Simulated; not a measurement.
## Run report: WSi₆, geometry relaxation (part 3 of 3)

Continued. System: WSi₆ (slab, 7 atoms in the cell). Method: DFT PBEsol, scalar-relativistic, plane waves, PAW, spin-polarised; cutoff 420 eV, 9×9×1 k-mesh, Gaussian smearing of 0.05 eV, collinear spins. The structure derives from a Materials Project entry. The input holds or restrains some coordinates. It belongs to a series of runs on one base structure; here: W put at a top Si site.

Geometry of the input (Å; fractional positions):
```
3.8249  0.0000  0.0000
-1.9124  3.3125  0.0000
0.0000  0.0000  26.1211
Si 0.6667  0.3333  0.3254
Si 0.3333  0.6667  0.3559
Si 0.3333  0.6667  0.4465
Si 0.6667  0.3333  0.4756
Si 0.6667  0.3333  0.5673
Si 0.3333  0.6667  0.5929
W  0.3333  0.6667  0.6978
```

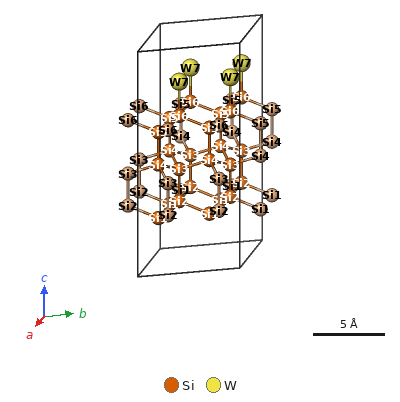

Figure 1. The geometry at step 2 of the log (ball-and-stick view of the 2 × 2 repeat of the cell, with the vacuum cut short, seen slightly off an axis; neighbours outside the cell are drawn fainter; atoms are numbered from 1 in the order of the input).

What the program printed, continued:
```
SCF iter   1: F=—  HF=-13977.390992 eV  |F-HF|=—  |Δ(HF+E_count)|=         —  Δρ=8.78e-3 (↑8.78e-3 ↓7.28e-3)  dr2=1.31e-1  dr2_m=1.81e-1  M=4.012 μB ∫|m|=4.101 μB  β_m=1.00  ethr=2.94e-4  p=0.068 e·Å  D=3.69e-2 V/Å  ΔV_dip=-0.96 eV  dr2_dipole=4.84e-2  V_vac-E_F(+/−)=3.73/4.69 eV  ⟨swp⟩=1.8  Hψ=2809  notcnv=0  defer=49
efield: sawtooth ramp at fractional position 0.9916 (handed on by an earlier solve), width 0.0400; the density the first Hamiltonian is built on has a dipole p = 0.068 e·Å; the dipole correction subtracts the counter field D = 3.69e-2 V/Å, which shifts the + side's vacuum level by -0.96 eV against the − side's; the planar-averaged density in the ramp window peaks in size at 1.0e-6 e/Å³
eigensolver tolerance schedule calibrated: the retry pair's looser diagonalisation under-reported the residual by θ = 0.15 (0.15/decade); ethr = c·dr2/N_el runs at the constant in force after the calibration composes with the one it found (an armed cap, an earlier calibration), c = 4.7e-2
preconditioner: auto → LDOS  [metal: Δε(μ)=0.022 eV  Ē_g=6.326 eV  σ=0.050 eV  W_gap=0.25  n_scr=20 (ndim 8)  ℏωp=11.2 eV  f_vac=0.473  D(μ)=4.43/eV (n_scr^D=12)]
spin=Collinear: LDOS preconditioning applied to the charge; magnetization (m = ρ↑ − ρ↓) channel mixes plain (no charge-response kernel on spin).
SCF iter   2: F=—  HF=-13977.491987 eV  |F-HF|=—  |Δ(HF+E_count)|=         —  Δρ=1.94e-3 (↑1.94e-3 ↓1.35e-3)  dr2=8.10e-2  dr2_m=1.72e-3  M=4.078 μB ∫|m|=4.171 μB  β_m=0.30  ethr=1.63e-4  p=0.065 e·Å  D=3.56e-2 V/Å  ΔV_dip=-0.93 eV  dr2_dipole=4.18e-2  V_vac-E_F(+/−)=3.76/4.69 eV  ⟨swp⟩=2.8  Hψ=1325  notcnv=0  defer=58
Mixer restart at iter 2: flushing history
density mixer auto → msr1: a metal under ldos (density of states about μ 1.02 of a free-electron gas's, 20 screened modes)
SCF iter   3: F=—  HF=-13977.484559 eV  |F-HF|=—  |Δ(HF+E_count)|=   7.43e-3  Δρ=1.23e-3 (↑1.23e-3 ↓8.82e-4)  dr2=4.15e-2  dr2_m=7.59e-4  M=4.065 μB ∫|m|=4.158 μB  β_m=0.50  ethr=1.01e-4  p=0.064 e·Å  D=3.48e-2 V/Å  ΔV_dip=-0.91 eV  dr2_dipole=2.31e-2  V_vac-E_F(+/−)=3.78/4.69 eV  ⟨swp⟩=1.0  Hψ=672  notcnv=0  defer=58
SCF iter   4: F=—  HF=-13977.481878 eV  |F-HF|=—  |Δ(HF+E_count)|=   2.68e-3  Δρ=2.75e-4 (↑1.58e-4 ↓2.75e-4)  dr2=2.90e-3  dr2_m=7.54e-5  M=4.029 μB ∫|m|=4.125 μB  β_m=0.54  ethr=5.16e-5  p=0.064 e·Å  D=3.49e-2 V/Å  ΔV_dip=-0.91 eV  dr2_dipole=1.72e-3  V_vac-E_F(+/−)=3.76/4.67 eV  ⟨swp⟩=1.9  Hψ=876  notcnv=0  defer=58
SCF iter   5: F=—  HF=-13977.482093 eV  |F-HF|=—  |Δ(HF+E_count)|=   2.15e-4  Δρ=1.28e-4 (↑1.28e-4 ↓1.22e-4)  dr2=8.93e-5  dr2_m=3.55e-5  M=4.014 μB ∫|m|=4.111 μB  β_m=0.60  ethr=3.61e-6  p=0.064 e·Å  D=3.49e-2 V/Å  ΔV_dip=-0.91 eV  dr2_dipole=1.25e-5  V_vac-E_F(+/−)=3.75/4.66 eV  ⟨swp⟩=1.7  Hψ=801  notcnv=0  defer=58
SCF iter   6: F=—  HF=-13977.482086 eV  |F-HF|=—  |Δ(HF+E_count)|=   7.48e-6  Δρ=3.78e-5 (↑2.96e-5 ↓3.78e-5)  dr2=7.86e-6  dr2_m=2.77e-6  M=4.011 μB ∫|m|=4.108 μB  β_m=0.68  ethr=1.11e-7  p=0.064 e·Å  D=3.48e-2 V/Å  ΔV_dip=-0.91 eV  dr2_dipole=8.53e-9  V_vac-E_F(+/−)=3.75/4.65 eV  ⟨swp⟩=2.4  Hψ=1192  notcnv=0  defer=58
SCF iter   7: F=—  HF=-13977.482092 eV  |F-HF|=—  |Δ(HF+E_count)|=   6.13e-6  Δρ=1.28e-5 (↑8.67e-6 ↓1.28e-5)  dr2=3.31e-6  dr2_m=2.44e-7  M=4.010 μB ∫|m|=4.107 μB  β_m=0.74  ethr=9.77e-9  p=0.064 e·Å  D=3.47e-2 V/Å  ΔV_dip=-0.91 eV  dr2_dipole=3.96e-7  V_vac-E_F(+/−)=3.74/4.65 eV  ⟨swp⟩=2.1  Hψ=1083  notcnv=0  defer=58
SCF iter   8: F=—  HF=-13977.482093 eV  |F-HF|=—  |Δ(HF+E_count)|=   1.02e-6  Δρ=4.60e-6 (↑3.17e-6 ↓4.60e-6)  dr2=1.10e-6  dr2_m=2.46e-8  M=4.010 μB ∫|m|=4.107 μB  β_m=0.78  ethr=4.11e-9  p=0.063 e·Å  D=3.47e-2 V/Å  ΔV_dip=-0.91 eV  dr2_dipole=5.67e-7  V_vac-E_F(+/−)=3.74/4.65 eV  ⟨swp⟩=2.3  Hψ=1000  notcnv=0  defer=58
SCF iter   9: F=—  HF=-13977.482093 eV  |F-HF|=—  |Δ(HF+E_count)|=   6.89e-8  Δρ=1.52e-6 (↑1.49e-6 ↓1.52e-6)  dr2=8.28e-8  dr2_m=1.58e-9  M=4.010 μB ∫|m|=4.107 μB  β_m=0.73  ethr=1.36e-9  p=0.063 e·Å  D=3.47e-2 V/Å  ΔV_dip=-0.91 eV  dr2_dipole=2.69e-10  V_vac-E_F(+/−)=3.74/4.65 eV  ⟨swp⟩=2.4  Hψ=1003  notcnv=0  defer=58
SCF iter  10: F=-13977.482093 eV  HF=-13977.482093 eV  |F-HF|=4.88e-9  |Δ(HF+E_count)|=   3.09e-8  Δρ=6.02e-7 (↑6.02e-7 ↓5.90e-7)  dr2=1.22e-8  dr2_m=4.17e-10  M=4.010 μB ∫|m|=4.107 μB  ethr=1.03e-10  p=0.063 e·Å  D=3.47e-2 V/Å  ΔV_dip=-0.91 eV  dr2_dipole=2.56e-9  V_vac-E_F(+/−)=3.74/4.65 eV  ⟨swp⟩=15.0  Hψ=5142  notcnv=0
SCF 4 converged in 10 iterations: F = -13977.482093 eV  dr2 = 1.22e-8
relax step   4: F+E_penalty+E_count = -13977.48209298 eV  Δ(F+E_penalty+E_count) = -4.817e-2 eV  max|allowed force component| = 8.846e-2 eV/Å  Δτ_max = 0.0658 Å  (10 SCF iters, accepted)
SCF iter   1: F=—  HF=-13977.482152 eV  |F-HF|=—  |Δ(HF+E_count)|=         —  Δρ=4.88e-4 (↑4.88e-4 ↓4.34e-4)  dr2=4.54e-4  dr2_m=5.53e-4  M=4.018 μB ∫|m|=4.114 μB  β_m=1.00  ethr=3.93e-5  p=0.063 e·Å  D=3.47e-2 V/Å  ΔV_dip=-0.91 eV  dr2_dipole=2.67e-7  V_vac-E_F(+/−)=3.74/4.65 eV  ⟨swp⟩=3.0  Hψ=1484  notcnv=0  defer=60
efield: sawtooth ramp at fractional position 0.9916 (handed on by an earlier solve), width 0.0400; the density the first Hamiltonian is built on has a dipole p = 0.063 e·Å; the dipole correction subtracts the counter field D = 3.47e-2 V/Å, which shifts the + side's vacuum level by -0.91 eV against the − side's; the planar-averaged density in the ramp window peaks in size at 8.9e-7 e/Å³
preconditioner: auto → LDOS  [metal: Δε(μ)=0.047 eV  Ē_g=6.367 eV  σ=0.050 eV  W_gap=0.42  n_scr=14 (ndim 8)  ℏωp=11.2 eV  f_vac=0.474  D(μ)=3.00/eV (n_scr^D=10)]
spin=Collinear: LDOS preconditioning applied to the charge; magnetization (m = ρ↑ − ρ↓) channel mixes plain (no charge-response kernel on spin).
SCF iter   2: F=—  HF=-13977.482468 eV  |F-HF|=—  |Δ(HF+E_count)|=   3.17e-4  Δρ=1.24e-4 (↑1.21e-4 ↓1.24e-4)  dr2=1.94e-4  dr2_m=4.06e-6  M=4.021 μB ∫|m|=4.117 μB  β_m=0.33  ethr=1.20e-6  p=0.063 e·Å  D=3.46e-2 V/Å  ΔV_dip=-0.90 eV  dr2_dipole=1.63e-6  V_vac-E_F(+/−)=3.75/4.65 eV  ⟨swp⟩=2.2  Hψ=1230  notcnv=0  defer=60
density mixer auto → msr1: a metal under ldos (density of states about μ 1.03 of a free-electron gas's, 20 screened modes)
SCF iter   3: F=—  HF=-13977.482448 eV  |F-HF|=—  |Δ(HF+E_count)|=   2.02e-5  Δρ=7.77e-5 (↑7.22e-5 ↓7.77e-5)  dr2=6.47e-5  dr2_m=3.39e-6  M=4.021 μB ∫|m|=4.117 μB  β_m=0.59  ethr=5.11e-7  p=0.063 e·Å  D=3.45e-2 V/Å  ΔV_dip=-0.90 eV  dr2_dipole=1.82e-6  V_vac-E_F(+/−)=3.75/4.65 eV  ⟨swp⟩=1.0  Hψ=672  notcnv=0  defer=60
SCF iter   4: F=—  HF=-13977.482445 eV  |F-HF|=—  |Δ(HF+E_count)|=   3.14e-6  Δρ=8.19e-6 (↑8.13e-6 ↓8.19e-6)  dr2=1.75e-6  dr2_m=4.70e-8  M=4.020 μB ∫|m|=4.116 μB  β_m=0.65  ethr=1.70e-7  p=0.063 e·Å  D=3.44e-2 V/Å  ΔV_dip=-0.90 eV  dr2_dipole=2.00e-7  V_vac-E_F(+/−)=3.75/4.65 eV  ⟨swp⟩=2.2  Hψ=811  notcnv=0  defer=60
SCF iter   5: F=—  HF=-13977.482445 eV  |F-HF|=—  |Δ(HF+E_count)|=   5.80e-7  Δρ=2.99e-6 (↑2.99e-6 ↓2.71e-6)  dr2=1.94e-7  dr2_m=1.03e-8  M=4.019 μB ∫|m|=4.116 μB  β_m=0.70  ethr=4.61e-9  p=0.063 e·Å  D=3.44e-2 V/Å  ΔV_dip=-0.90 eV  dr2_dipole=1.01e-7  V_vac-E_F(+/−)=3.75/4.65 eV  ⟨swp⟩=2.1  Hψ=967  notcnv=0  defer=60
SCF iter   6: F=-13977.482445 eV  HF=-13977.482445 eV  |F-HF|=9.70e-8  |Δ(HF+E_count)|=   1.09e-7  Δρ=9.38e-7 (↑9.03e-7 ↓9.38e-7)  dr2=7.68e-8  dr2_m=5.71e-10  M=4.019 μB ∫|m|=4.116 μB  ethr=2.63e-10  p=0.063 e·Å  D=3.44e-2 V/Å  ΔV_dip=-0.90 eV  dr2_dipole=5.30e-8  V_vac-E_F(+/−)=3.75/4.65 eV  ⟨swp⟩=14.1  Hψ=5361  notcnv=0
SCF 5 converged in 6 iterations: F = -13977.482445 eV  dr2 = 7.68e-8
relax step   5: F+E_penalty+E_count = -13977.48244526 eV  Δ(F+E_penalty+E_count) = -3.523e-4 eV  max|allowed force component| = 1.088e-2 eV/Å  Δτ_max = 0.0116 Å  (6 SCF iters, accepted)
WARN: The output density's exchange-correlation potential varies sharply where the density is thin. Do not read a vacuum level from v_tot or v_xc, or from such a field of the output density. On a cell that repeats whose density bears no net charge and no dipole along the vacuum's axis use v_es (v_loc + v_h of the components); under efield.dipole_correction with no amplitude use v_es + v_field, which holds any external_charges[].barrier, or the levels of the report's work_function block, which leave it out; under a non-zero efield.amplitude the vacuum is tilted and has no level; on a cell that repeats and bears such a dipole with no correction it is tilted too, and efield.dipole_correction with no amplitude gives each side of its ramp a level where efield: is served; in a cell that repeats whose density bears a net charge (total_charge, or a fill off its count) it is curved and has none; of a slab under crystal.periodic whose density bears no net charge use v_es, which has a level on each side, short of where the two are joined; of another it falls or rises all the way out and has none; of a slab beside external_charges read slab_vacuum_level instead, which it has where they leave it neutral. The grid or the basis barely resolves most such structure, and the values can differ between equally converged runs; as a rule a tighter scf.convergence.dr2_threshold does not remove it. Where the density itself ripples (under the LDA too) a higher basis.ecutwfc lessens it. The files hold the spikes' plane waves up to the density's cutoff. Files: v_tot_of_output_density and the like, and their columns of v_z.tsv (output.write_potential); v_xc_of_output_density and the like, and their columns of v_comp_z.tsv (output.write_potential_components). Measured: with its Gaussian average of σ = 0.25 Å subtracted twice, the exchange-correlation potential is over 0.1 eV at 215 of the grid points where the equally averaged density (valence and model cores) is under 1e-3 e/Å³, and 0.463 eV at the most among them, at an averaged density of 7.0e-9 e/Å³. The input density's (outcome.potential() and, of a run that writes arrays, v_tot and v_xc) is over 0.1 eV, so measured, at 285 points of its own thin density, 1.49 eV at the most. See output.write_potential in the manual, Limitations
SCF converged after 6 iterations
Magnetization: 4.0193 μB (21.0096 up, 16.9904 down)
Absolute magnetization: 4.1182 μB (∫|ρ↑−ρ↓|, with the PAW one-centre terms)
Spin contamination: 0.0552 ħ² per cell (⟨S²⟩ above its minimum at these occupations)
Per-site moments (μB) at R_I (Å): [(0.21965961150829363, 0.9684117023674468), (0.03618580704860263, 0.9684117023674468), (0.05281185171685034, 0.9680557232920061), (0.029120042649106174, 0.9680557232920061), (0.052840455201096356, 0.969631573724895), (-0.024514903511369212, 0.969631573724895), (1.6723717565043887, 0.9980791717591855)]
Free energy (F): -13977.482445 eV
Harris-Foulkes:  -13977.482445 eV  (|F-HF|=9.70e-8)
Internal energy: -13977.478694 eV  (E = F + TS)
E sigma→0 (E₀):  -13977.480569 eV
Entropy (-TS):   -0.003752 eV (-0.536 meV/atom)
Fermi energy:    0.894666 eV
Dipole field:    D = 0.034156 V/Å  (p = 0.062470 e·Å, saw-weighted, corrected)
Work function:   Φ+ = 3.7521 eV   Φ− = 4.6443 eV
Levels:          The Fermi level and band energies are counted from a zero that moves with the ramp; work functions are not
--- Per-component energies (eV) ---
  E_band       = -471.688650
  E_kinetic    = 680.636020
  E_local      = -14197.523840  (includes V_loc(G=0)·N_el)
  E_nonlocal   = 164.688443
  E_hartree    = 6766.286590
  E_xc         = -584.653494
  E_vxc        = -508.277507  (∫ρ·V_xc dr)
  E_paw        = -11430.242541  (= ΣΔE_a)
  E_vpaw       = -142.584281  (= ΣTr[D̂ρ^β])
  E_aug_tail   = -0.000021  (compensation charges beyond the density's cutoff)
  E_efield     = 0.001067  (sawtooth field / dipole correction)
  E_vefield    = -1.175084  (∫n·V_field dr)
  E_ewald      = 4622.917925
  E_core_change = 0.411156  (= ΣΔE_core)
  E_smearing   = -0.003752  (= −TS)
  E_closure    = 0.000000  (closes the sum)
  Σ components = -13977.482445   (vs F -13977.482445, Δ=0.00e0)
--- Forces (eV/Å), atoms counted from 1 ---
  atom   1  Si     0.00000000     0.00000000     0.42899166
  atom   2  Si    -0.00000000    -0.00000000    -0.58127958
  atom   3  Si     0.00000000    -0.00000000     0.15443200
  atom   4  Si     0.00000000     0.00000000    -0.01087956
  atom   5  Si     0.00000000     0.00000000    -0.00075521
  atom   6  Si    -0.00000000    -0.00000000     0.00772152
  atom   7  W      0.00000000    -0.00000000     0.00189842
  max |Σ_I F_I| component: 1.29e-4 eV/Å
--- Band table (eV; the first three rows and the last of 24) ---
  k-point 0 ↑: bands = ["-73.6798", "-38.0612", "-38.0612", "-37.9475", "-10.9209", "-10.1536", "-9.2793", "-5.5316", "-3.9744", "-2.5850", "-1.0633", "-0.3616", "-0.3616", "-0.0363", "-0.0363", "0.1037", "0.1037", "0.4458", "0.5901", "0.5901", "1.2131", "1.2131", "1.3990", "2.3343", "3.3153", "3.4257", "3.4257", "4.0057"]
  k-point 1 ↑: bands = ["-73.6797", "-38.0648", "-38.0621", "-37.9471", "-10.7767", "-10.0094", "-9.1329", "-5.4481", "-3.8635", "-2.4966", "-1.3594", "-1.1484", "-0.8222", "-0.6114", "-0.2446", "-0.1746", "0.0075", "0.2292", "0.3173", "0.3662", "0.9021", "1.0626", "1.5396", "2.7810", "3.6022", "3.7730", "3.8851", "4.3071"]
  k-point 2 ↑: bands = ["-73.6794", "-38.0739", "-38.0645", "-37.9461", "-10.3513", "-9.5844", "-8.7004", "-5.3261", "-3.7970", "-2.9334", "-2.4857", "-2.1707", "-1.6518", "-1.1161", "-0.7138", "-0.6756", "-0.1841", "-0.0803", "-0.0449", "0.5644", "0.7315", "0.8416", "1.7488", "2.4452", "3.0330", "3.8585", "4.5657", "4.7147"]
  k-point 11 ↓: bands = ["-72.6895", "-36.7387", "-36.7387", "-36.6142", "-7.7422", "-7.7344", "-6.7147", "-6.3499", "-5.7593", "-5.7258", "-3.8668", "-3.2116", "-2.5442", "-1.8880", "-1.8594", "-0.8973", "1.0044", "1.1143", "1.3411", "1.4580", "1.8035", "2.9314", "3.0474", "3.6281", "4.5762", "4.7657", "4.7883", "5.9636"]
--- Relaxed structure (5 steps of the walk, 4 accepted, 0 SCFs on fresh bases) ---
  F+E_penalty+E_count = -13977.48244526 eV   max|allowed force component| = 1.088e-2 eV/Å
  atoms:
    - { symbol: Si, position: [0.6666666666666667, 0.3333333333333332, 0.32540703390000003] }
    - { symbol: Si, position: [0.33333333333333337, 0.6666666666666667, 0.3559122529] }
    - { symbol: Si, position: [0.33333333333333337, 0.6666666666666667, 0.44646421000000003] }
    - { symbol: Si, position: [0.6666666666666667, 0.3333333333333332, 0.476871954042153] }
    - { symbol: Si, position: [0.6666666666666667, 0.3333333333333332, 0.5677499359185971] }
    - { symbol: Si, position: [0.33333333333333337, 0.6666666666666667, 0.5985871142454364] }
    - { symbol: W, position: [0.33333333333333337, 0.6666666666666667, 0.6912165567587992] }
--- Löwdin populations: 7 sites ---
  site symbol       q [e]    m [muB]
     0     Si      3.9364     0.7097
     1     Si      3.9764     0.0164
     2     Si      3.9474     0.1181
     3     Si      3.9606     0.0593
     4     Si      3.9799     0.1260
     5     Si      4.0008    -0.1084
     6      W     13.8111     3.0019
  spilling = 0.010195 (of n_electrons = 38.000000)
```

Trajectory as extended XYZ (Å, eV, eV/Å), 5 frames, from step=1 to step=5:
```
7
Lattice="3.8249 0.0000 0.0000 -1.9124 3.3125 0.0000 0.0000 0.0000 26.1211" Properties=species:S:1:pos:R:3:forces:R:3 step=1 energy=-13977.13523
Si    1.9124    1.1041    8.5000    0.0000   0.0000   0.3946
Si    0.0000    2.2083    9.2968    0.0000   0.0000  -0.6010
Si    0.0000    2.2083   11.6622    0.0000   0.0000  -0.0189
Si    1.9124    1.1041   12.4243    0.0000   0.0000   0.1967
Si    1.9124    1.1041   14.8176    0.0000   0.0000  -0.5036
Si    0.0000    2.2083   15.4882    0.0000   0.0000   2.0262
W     0.0000    2.2083   18.2282    0.0000   0.0000  -1.4922
7
Lattice="3.8249 0.0000 0.0000 -1.9124 3.3125 0.0000 0.0000 0.0000 26.1211" Properties=species:S:1:pos:R:3:forces:R:3 step=2 energy=-13977.43392
Si    1.9124    1.1041    8.5000    0.0000   0.0000   0.4097
Si    0.0000    2.2083    9.2968    0.0000   0.0000  -0.5714
Si    0.0000    2.2083   11.6622    0.0000   0.0000   0.1682
Si    1.9124    1.1041   12.4574    0.0000   0.0000   0.1098
Si    1.9124    1.1041   14.8534    0.0000   0.0000  -0.3311
Si    0.0000    2.2083   15.6066    0.0000   0.0000   0.9752
W     0.0000    2.2083   18.1281    0.0000   0.0000  -0.7603
7
Lattice="3.8249 0.0000 0.0000 -1.9124 3.3125 0.0000 0.0000 0.0000 26.1211" Properties=species:S:1:pos:R:3:forces:R:3 step=3 energy=-13977.39647 accepted=F
Si    1.9124    1.1041    8.5000    0.0000   0.0000   0.4789
Si    0.0000    2.2083    9.2968    0.0000   0.0000  -0.6097
Si    0.0000    2.2083   11.6622    0.0000   0.0000   0.1161
Si    1.9124    1.1041   12.4520    0.0000   0.0000  -0.0718
Si    1.9124    1.1041   14.8191    0.0000   0.0000   0.0262
Si    0.0000    2.2083   15.6393    0.0000   0.0000  -1.4323
W     0.0000    2.2083   17.9343    0.0000   0.0000   1.4931
7
Lattice="3.8249 0.0000 0.0000 -1.9124 3.3125 0.0000 0.0000 0.0000 26.1211" Properties=species:S:1:pos:R:3:forces:R:3 step=4 energy=-13977.48209
Si    1.9124    1.1041    8.5000    0.0000   0.0000   0.4302
Si    0.0000    2.2083    9.2968    0.0000   0.0000  -0.5834
Si    0.0000    2.2083   11.6622    0.0000   0.0000   0.1453
Si    1.9124    1.1041   12.4540    0.0000   0.0000   0.0272
Si    1.9124    1.1041   14.8304    0.0000   0.0000   0.0331
Si    0.0000    2.2083   15.6473    0.0000   0.0000  -0.0885
W     0.0000    2.2083   18.0624    0.0000   0.0000   0.0360
7
Lattice="3.8249 0.0000 0.0000 -1.9124 3.3125 0.0000 0.0000 0.0000 26.1211" Properties=species:S:1:pos:R:3:forces:R:3 step=5 energy=-13977.48244
Si    1.9124    1.1041    8.5000    0.0000   0.0000   0.4290
Si    0.0000    2.2083    9.2968    0.0000   0.0000  -0.5813
Si    0.0000    2.2083   11.6622    0.0000   0.0000   0.1544
Si    1.9124    1.1041   12.4564    0.0000   0.0000  -0.0109
Si    1.9124    1.1041   14.8303    0.0000   0.0000  -0.0008
Si    0.0000    2.2083   15.6358    0.0000   0.0000   0.0077
W     0.0000    2.2083   18.0554    0.0000   0.0000   0.0019
```

Summary:

| quantity | value |
| --- | --- |
| outcome | converged under the restraints of the input |
| electrons treated | 38 |
| free energy | −13977.4824 eV |
| work function, top face | 3.75 eV |
| work function, bottom face | 4.64 eV |
| Fermi energy | 0.895 eV |
| gap on the k-point mesh | none (metallic) |
| net moment of the cell | 4.02 μB |
| integrated absolute moment | 4.12 μB |
| final volume | 330.95 Å³ |
| work function (upper face) | 3.75 eV |
| largest force (length of the vector) at the end, held atoms and coordinates included | 0.581 eV/Å |
| hardware | 1 thread of Intel Xeon (Granite Rapids), 32 GiB of memory available, shared host |
| wall time | 75 s |
| peak memory | 0.69 GiB |

Warnings of the run: the exchange-correlation potential is rough where the density is thin. Spin–orbit coupling is left out, which matters for W.
